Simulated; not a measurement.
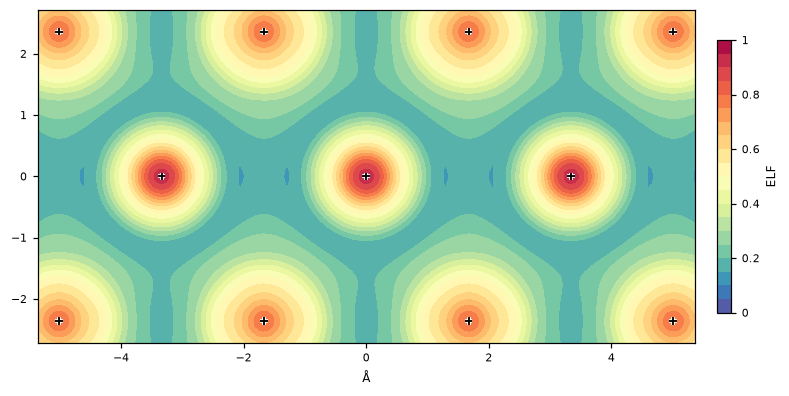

The ELF on a plane through atoms (crosses mark nuclei in the plane).

Theory: DFT PBEsol, scalar-relativistic, plane waves, PAW.

Candidates:
A. CdAu, a = 3.34 Å, b = 3.34 Å, c = 3.34 Å, α = 90.00°, β = 90.00°, γ = 90.00°. Space group Pm-3m; computed pressure about −2 GPa in this cell; computed without spin polarisation.
B. In, a = 3.15 Å, b = 3.15 Å, c = 5.10 Å, α = 90.00°, β = 90.00°, γ = 90.00°. Space group I4/mmm; changed on purpose from its base cell (strain -0.030 along x and y, +0.030 along z, atoms carried along); computed without spin polarisation.
C. MgS, a = 3.68 Å, b = 3.68 Å, c = 5.62 Å, α = 90.00°, β = 90.00°, γ = 90.00°. Space group I4/mmm; changed on purpose from its base cell (strain +0.000 along x and y, +0.080 along z, atoms carried along); computed pressure about −5 GPa in this cell.

Q: Which system is this?

A: Candidate A: CdAu on the (011̄) plane of the conventional cell, which holds Cd and Au. Cd–Au (2.89 Å): the ELF is about 0.20 at the midpoint; no localised pair shows between them.

Timing: 3 timed runs behind this (PBEsol single point) needed 2 to 24 s of wall time each, on one thread of Arm Neoverse N1 or Arm Neoverse V2. Launch command: `dft run input.yaml --threads 1 --pin off --max-ram 2560MiB --backend cpu --events-out ev --progress --plain --runs-dir out`. The hosts were shared, and the program was a development build.
